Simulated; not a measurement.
**Run report: Al$_{2}$O$_{3}$, single-point calculation**

Al$_{2}$O$_{3}$ (Pm, 10 atoms in the cell), computed with DFT r2SCAN, scalar-relativistic, plane waves, PAW, no spin polarisation.

The structure derives from a Materials Project entry. It belongs to a series of runs on one base structure; here: the crystal opened by +2.00 A across the cut. Figures and captions count atoms from 1; the log counts them from 0 in places.

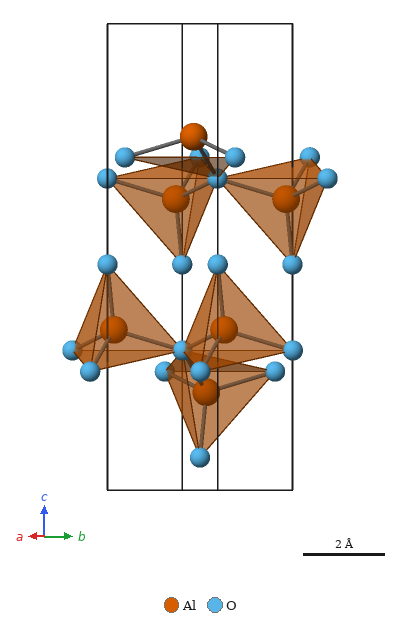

The structure as given in the input (polyhedral view of the cell of the calculation, set on other vectors, seen at an oblique angle; polyhedra are completed across the faces of the cell). An atom can appear more than once, as a periodic image.

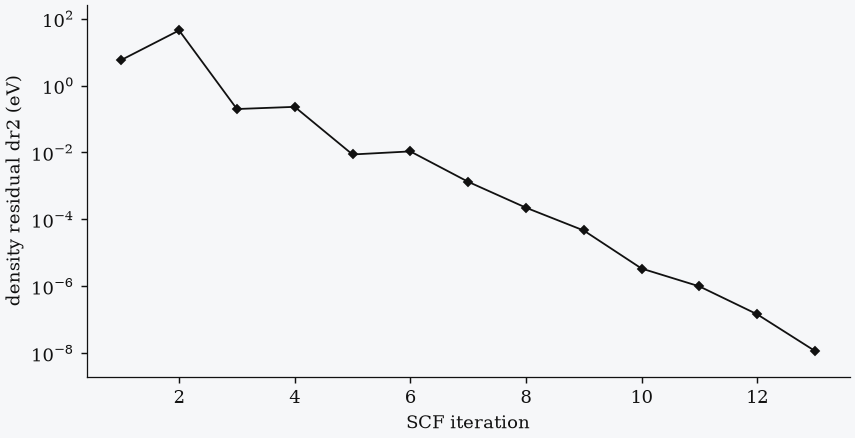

Convergence of the self-consistent field: density residual dr2 against the SCF iteration. The residual comes down, with one marked jump up, by a factor of about 8, at step 2.

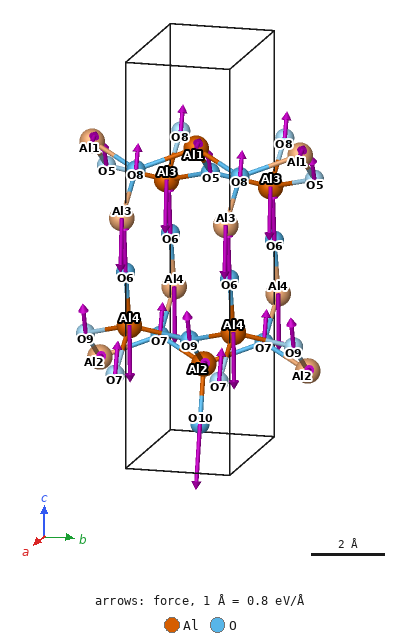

Forces on the atoms as pink arrows (ball-and-stick view of the cell of the calculation, set on other vectors, seen slightly off an axis; neighbours outside the cell are drawn fainter; atoms are numbered from 1 in the order of the input). The largest act on O10 (1.47 eV/Å); Al4 (1.32 eV/Å); Al3 (1.23 eV/Å); O6 (1.21 eV/Å), among others. The geometry is not a stationary point of this energy.

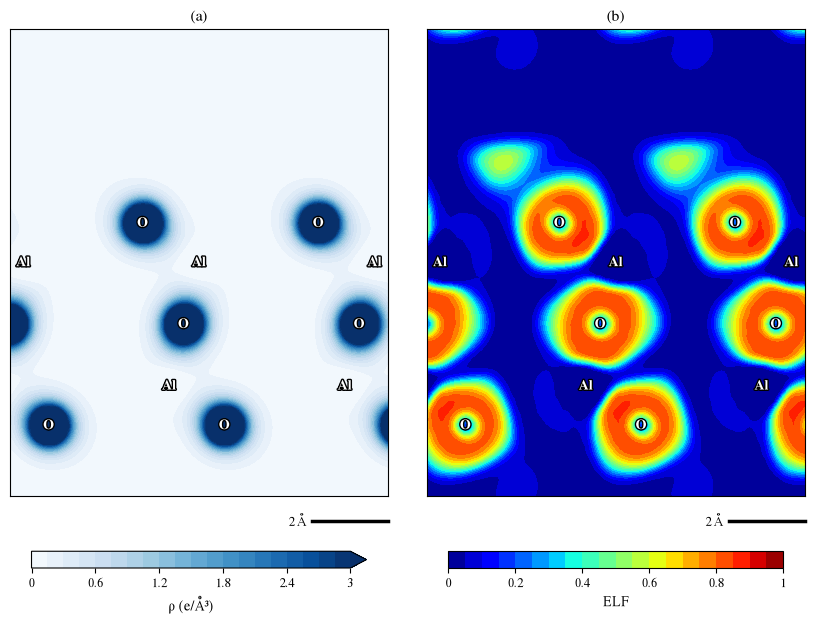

(a) valence electron density; (b) electron localisation function on the (010) plane of the conventional cell. The section cuts through Al and O sites. Al–O (1.67 Å): the density is about 0.91 e/Å³ at the midpoint; the ELF is about 0.80 at the midpoint. Al–O (1.80 Å): ρ at the midpoint is about 0.7 e/Å³; the ELF is about 0.80 at the midpoint. The density dies away to nearly zero in the voids. In a PAW calculation such maps are meaningful between the atoms, not at the nuclei.

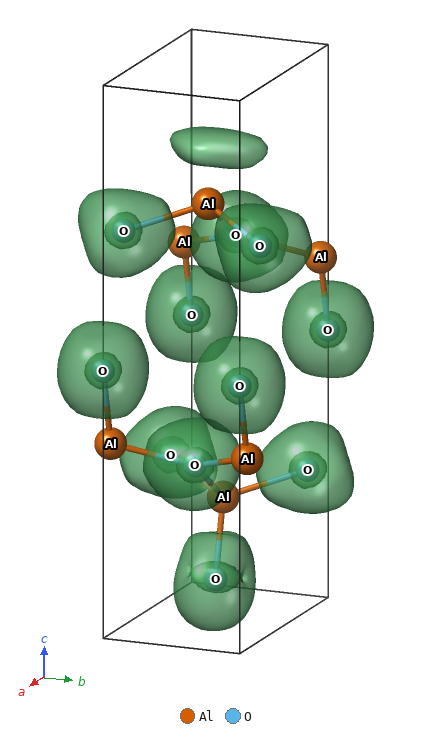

Isosurface of the electron localisation function at 0.7 (green), seen slightly off an axis. Core shells and regions of very low density are left out. Sticks mark near contacts. The outline is the cell set on symmetry axes. Values along some short contacts: Al–O (1.67 Å): the ELF is about 0.80 at the midpoint. Al–O (1.79 Å): the ELF is about 0.85 at the midpoint.

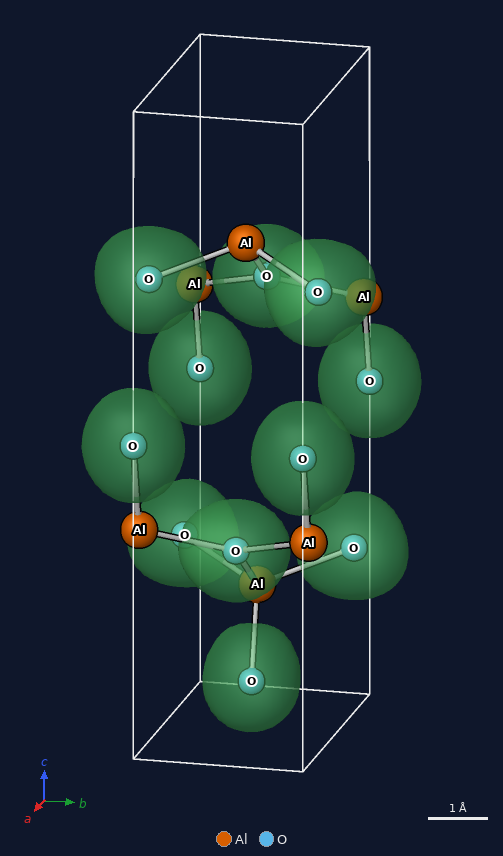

Isosurface of the valence pseudo-density at 0.5 e/Å³ (green), seen at an oblique angle. Sticks mark near contacts. The outline is the cell set on symmetry axes. At this value the density breaks into separate islands; it holds about 70 % of the electrons treated as valence. On the grid the lowest density along these lines, outside the cores, is 0.71 e/Å³ (Al–O, 1.67 Å) and 0.58 e/Å³ (Al–O, 1.79 Å).

These pictures come from the run below.

## Input file
```yaml
crystal:
  lattice:
    - [0.0, 0.0, -2.9954281823]
    - [-4.6289548234, 0.0, 0.0]
    - [0.0, 11.6087998631, 0.0]
  atoms:
    - { symbol: Al, position: [0.5, 0.5850422749, 0.7576919499] }
    - { symbol: Al, position: [0.5, 0.4149577251, 0.2100746524] }
    - { symbol: Al, position: [0.0, 0.0850422749, 0.6239331036] }
    - { symbol: Al, position: [0.0, 0.9149577251, 0.3438334987] }
    - { symbol: O, position: [0.5, 0.2673534819, 0.6681339564] }
    - { symbol: O, position: [0.0, 0.0, 0.4838833011] }
    - { symbol: O, position: [0.0, 0.2326465181, 0.2542755052] }
    - { symbol: O, position: [0.0, 0.7673534819, 0.713491097] }
    - { symbol: O, position: [0.5, 0.7326465181, 0.2996326458] }
    - { symbol: O, position: [0.5, 0.5, 0.0700248499] }
basis:
  ecutwfc: 500
kpoints:
  mp_grid: { grid: [7, 5, 3] }
hamiltonian:
  xc: r2scan
scf:
  occupations: { method: gaussian, width: 0.05 }
output:
  forces: true
  stress: true
  eigenvalues: true
  write_density: true
  write_potential: true
  elf: true
  volumetric_format: npy
```

Launched with:
```bash
dft run input.yaml --threads 2 --pin off --max-ram 5120MiB --backend cpu --events-out ev --progress --plain --runs-dir out
```

## The program's output
```
Engine: dft, aarch64-unknown-linux-gnu
Pseudopotentials: kind: paw
Pseudopotential: Al, paw, valence charge 3, recommended cutoff 500 eV (meta_gga), Al.paw
Pseudopotential: O, paw, valence charge 6, recommended cutoff 500 eV (meta_gga), O.paw
Functional definition: r2SCAN
  parameter k0 = 0.174
  parameter k1 = 0.065
  parameter a1 = 4.9479
  exchange = r2scan_x(k0 = k0, k1 = k1, a1 = a1)
  correlation = r2scan_c
Crystal: 10 atoms, lattice volume = 160.964 Å³
Basis set: ecut = 500 eV, 4117 PW (Γ), exchange–correlation on 96×144×360 points (64 copies of the dense FFT grid, shifted against one another)
Bands: 34, of which v1, the nominal top of the filled ones, is band 24 counted from 1 (23 counted from 0)
Symmetry: 2 space group operations
Space group: Pm (ITA 6), of the structure as read, at distance tolerance 5.4e-5 Å
k-points: 32 of 105 (time reversal used)
Non-local potential: Al, projectors of the file, l = 0: 2, l = 1: 2, l = 2: 1
Non-local potential: O, projectors of the file, l = 0: 2, l = 1: 2, l = 2: 1
PAW form: soft (Blöchl's): semilocal exchange-correlation on the pseudo side does not see the compensation charge
PAW frozen core: Al, regenerated for the run's functional (the file was generated under x = pbe(κ = 0.804, μ = 0.2195149727645171), c = pbe(β = 0.06672455060314922))
PAW frozen core: O, regenerated for the run's functional (the file was generated under x = pbe(κ = 0.804, μ = 0.2195149727645171), c = pbe(β = 0.06672455060314922))
PAW one-centre angular grid: Al, 302 points (default); XC on 160 Gauss nodes
PAW one-centre angular grid: O, 302 points (default); XC on 160 Gauss nodes
Initial density: superposition of atomic densities (neutral atoms: chi_scale 0, normalization atom), corrected by the library's trained network
Initial wavefunctions: pseudopotential atomic-orbital guess
Functional: x = r2scan, c = r2scan; τ floored in thin density (d = 2e-4 eV/Å³)
SCF iter   1: F=—  HF=-5583.324469 eV  |F-HF|=—  |Δ(HF+E_count)|=         —  Δρ=3.58e-2  dr2=5.80e0  dr2_τ=7.29e-1  ethr=1.77e-3  ⟨swp⟩=6.6  Hψ=5646  notcnv=0  defer=35
preconditioner: auto → LDOS  [insulator: Δε(μ)=0.100 eV  Ē_g=14.944 eV  σ=0.050 eV  W_gap=0.76  n_scr=28 (ndim 8)  ℏωp=20.0 eV  f_vac=0.201  D(μ)=2.36/eV (n_scr^D=12)  ε∞_Penn≈2.8  β→1.0]
SCF iter   2: F=—  HF=-5587.365996 eV  |F-HF|=—  |Δ(HF+E_count)|=    4.04e0  Δρ=9.15e-2  dr2=4.45e1  dr2_τ=1.40e0  ethr=1.77e-3  ⟨swp⟩=3.8  Hψ=2340  notcnv=0  defer=161  recentre
SCF iter   3: F=—  HF=-5583.265506 eV  |F-HF|=—  |Δ(HF+E_count)|=    4.10e0  Δρ=1.54e-2  dr2=1.98e-1  dr2_τ=3.63e-2  ethr=1.77e-3  ⟨swp⟩=3.0  Hψ=2311  notcnv=0  defer=109
SCF iter   4: F=—  HF=-5583.256477 eV  |F-HF|=—  |Δ(HF+E_count)|=   9.03e-3  Δρ=1.34e-2  dr2=2.30e-1  dr2_τ=5.39e-3  ethr=4.13e-4  ⟨swp⟩=2.3  Hψ=1550  notcnv=0  defer=120
SCF iter   5: F=—  HF=-5583.239215 eV  |F-HF|=—  |Δ(HF+E_count)|=   1.73e-2  Δρ=2.27e-3  dr2=8.66e-3  dr2_τ=7.18e-4  ethr=4.13e-4  ⟨swp⟩=2.0  Hψ=1150  notcnv=0  defer=120
SCF iter   6: F=—  HF=-5583.238281 eV  |F-HF|=—  |Δ(HF+E_count)|=   9.34e-4  Δρ=2.61e-3  dr2=1.07e-2  dr2_τ=3.42e-4  ethr=1.80e-5  ⟨swp⟩=2.0  Hψ=1924  notcnv=0  defer=123
SCF iter   7: F=—  HF=-5583.238178 eV  |F-HF|=—  |Δ(HF+E_count)|=   1.03e-4  Δρ=1.22e-3  dr2=1.32e-3  dr2_τ=7.85e-5  ethr=1.80e-5  ⟨swp⟩=1.4  Hψ=1133  notcnv=0  defer=122
SCF iter   8: F=—  HF=-5583.238182 eV  |F-HF|=—  |Δ(HF+E_count)|=   4.36e-6  Δρ=4.96e-4  dr2=2.22e-4  dr2_τ=9.25e-6  ethr=2.75e-6  ⟨swp⟩=1.9  Hψ=996  notcnv=0  defer=122
SCF iter   9: F=—  HF=-5583.238202 eV  |F-HF|=—  |Δ(HF+E_count)|=   1.93e-5  Δρ=1.99e-4  dr2=4.61e-5  dr2_τ=2.02e-6  ethr=4.62e-7  ⟨swp⟩=2.0  Hψ=1061  notcnv=0  defer=122
SCF iter  10: F=—  HF=-5583.238240 eV  |F-HF|=—  |Δ(HF+E_count)|=   3.87e-5  Δρ=4.73e-5  dr2=3.36e-6  dr2_τ=2.83e-7  ethr=9.60e-8  ⟨swp⟩=2.3  Hψ=1530  notcnv=0  defer=122
SCF iter  11: F=—  HF=-5583.238241 eV  |F-HF|=—  |Δ(HF+E_count)|=   7.54e-7  Δρ=1.93e-5  dr2=9.84e-7  dr2_τ=4.35e-8  ethr=7.00e-9  ⟨swp⟩=2.0  Hψ=1612  notcnv=0  defer=122
SCF iter  12: F=—  HF=-5583.238241 eV  |F-HF|=—  |Δ(HF+E_count)|=   7.64e-8  Δρ=8.35e-6  dr2=1.44e-7  dr2_τ=9.93e-9  ethr=2.05e-9  ⟨swp⟩=2.1  Hψ=1341  notcnv=0  defer=122
SCF iter  13: F=-5583.238241 eV  HF=-5583.238241 eV  |F-HF|=3.20e-9  |Δ(HF+E_count)|=   3.41e-8  Δρ=3.05e-6  dr2=1.15e-8  dr2_τ=1.77e-9  ethr=2.08e-10  ⟨swp⟩=19.7  Hψ=8628  notcnv=0
SCF 1 converged in 13 iterations: F = -5583.238241 eV  dr2 = 1.15e-8
  greatest PAW one-centre occupation: 0.879 electrons in one spin orbital (limit 2), on the O atom at site 9 (counted from 0), in its partial waves of l = 0
SCF converged after 13 iterations
Free energy (F): -5583.238241 eV
Harris-Foulkes:  -5583.238241 eV  (|F-HF|=3.20e-9)
Internal energy: -5583.232818 eV  (E = F + TS)
E sigma→0 (E₀):  -5583.235529 eV
Entropy (-TS):   -0.005424 eV (-0.542 meV/atom)
Fermi energy:    2.704541 eV
--- Per-component energies (eV) ---
  E_band       = -288.892668
  E_kinetic    = 1169.158528
  E_local      = -4102.400995  (includes V_loc(G=0)·N_el)
  E_nonlocal   = 322.776663
  E_hartree    = 1639.168160
  E_xc         = -590.321083
  E_vxc        = -765.861040  (∫ρ·V_xc dr)
  E_paw        = -2856.184170  (= ΣΔE_a)
  E_vpaw       = -239.788533  (= ΣTr[D̂ρ^β])
  E_aug_tail   = 0.006231  (compensation charges beyond the density's cutoff)
  E_vtau       = 48.882088  (kinetic-family band-sum trace: ∫τ·v_τ [+ j·A + Jᵃ·Aᵃ] dr)
  E_ewald      = -1165.004074
  E_core_change = -0.432078  (= ΣΔE_core)
  E_smearing   = -0.005424  (= −TS)
  E_closure    = 0.000000  (closes the sum)
  Σ components = -5583.238241   (vs F -5583.238241, Δ=0.00e0)
--- Forces (eV/Å), atoms counted from 1 ---
  atom   1  Al     0.34515535     0.14445918    -0.00000000
  atom   2  Al     0.30863610    -0.00897432    -0.00000000
  atom   3  Al    -0.10537634    -1.22992049     0.00000000
  atom   4  Al     0.05948477    -1.32144423     0.00000000
  atom   5  O     -0.29553553     0.62325820     0.00000000
  atom   6  O     -0.14647138     1.20077336     0.00000000
  atom   7  O      0.22754122     0.71682752    -0.00000000
  atom   8  O      0.18674912     0.57028858    -0.00000000
  atom   9  O     -0.23767361     0.73486273     0.00000000
  atom  10  O     -0.34248559    -1.43010066     0.00000000
  max |Σ_I F_I| component: 2.98e-5 eV/Å
--- Stress (GPa, compression-positive) ---
        1.231282       0.495826       0.000000
        0.495935      -1.126984      -0.000000
        0.000000      -0.000000      -2.180068
  P = ⅓ Tr σ = -0.6919 GPa (-6.919 kbar)
--- Band table (eV; the first three rows and the last of 32) ---
  k-point 0: bands = ["-20.5407", "-19.3545", "-18.2236", "-17.0205", "-16.6599", "-14.0823", "-7.1798", "-4.9503", "-4.5583", "-4.4962", "-4.3235", "-3.5164", "-3.0739", "-2.2502", "-2.1996", "-2.0705", "-1.7033", "-1.1763", "-0.4487", "0.2934", "0.7649", "0.8755", "2.0504", "2.3028", "3.0840", "6.0249", "6.7702", "7.0631", "8.8433", "9.1362", "9.5367", "10.5538", "10.9377", "11.5352"]
  k-point 1: bands = ["-20.5407", "-19.3545", "-18.2236", "-17.0204", "-16.6599", "-14.0824", "-7.1792", "-4.9483", "-4.5583", "-4.4990", "-4.3287", "-3.5164", "-3.0703", "-2.2498", "-2.1996", "-2.0726", "-1.6869", "-1.1763", "-0.4453", "0.2918", "0.7649", "0.8067", "2.1183", "2.3122", "3.0840", "5.8931", "6.7515", "7.2855", "8.6952", "9.1944", "9.4938", "10.4237", "11.0480", "11.7910"]
  k-point 2: bands = ["-20.4468", "-19.4756", "-18.1280", "-17.1509", "-16.6487", "-14.0790", "-6.9586", "-4.9060", "-4.6288", "-4.4791", "-4.1884", "-3.6140", "-3.0386", "-2.4769", "-2.2942", "-2.1168", "-1.5578", "-1.2782", "-0.5989", "0.1230", "0.7674", "0.8937", "2.1688", "2.3403", "3.0855", "6.1331", "6.8018", "7.5042", "8.6167", "9.3812", "9.6382", "10.8086", "10.9901", "11.7350"]
  k-point 31: bands = ["-19.7284", "-19.4269", "-17.3474", "-17.1245", "-16.4285", "-13.8315", "-7.1728", "-6.9776", "-4.9055", "-4.7131", "-4.6520", "-4.5036", "-3.1432", "-2.7117", "-2.5606", "-2.3263", "-2.2140", "-0.9607", "-0.4650", "-0.3594", "0.0393", "1.2280", "1.4657", "2.4786", "4.3993", "6.4443", "8.1585", "8.8026", "9.4802", "10.3091", "10.6401", "10.9171", "11.1602", "11.5250"]
```

## Summary

| quantity | value |
| --- | --- |
| outcome | converged |
| space group (tolerance 0.01 Å) | Pm (6) |
| electrons treated | 48 |
| free energy | −5583.2382 eV |
| Fermi energy | 2.705 eV |
| gap on the k-point mesh | 0.04 eV |
| pressure | −0.69 GPa |
| largest force (length of the vector) | 1.471 eV/Å |
| hardware | 2 threads of Arm Neoverse V2, 24 GiB of memory available, shared host |
| wall time | 26 s (CPU time 50 s) |
| peak memory | 0.69 GiB |
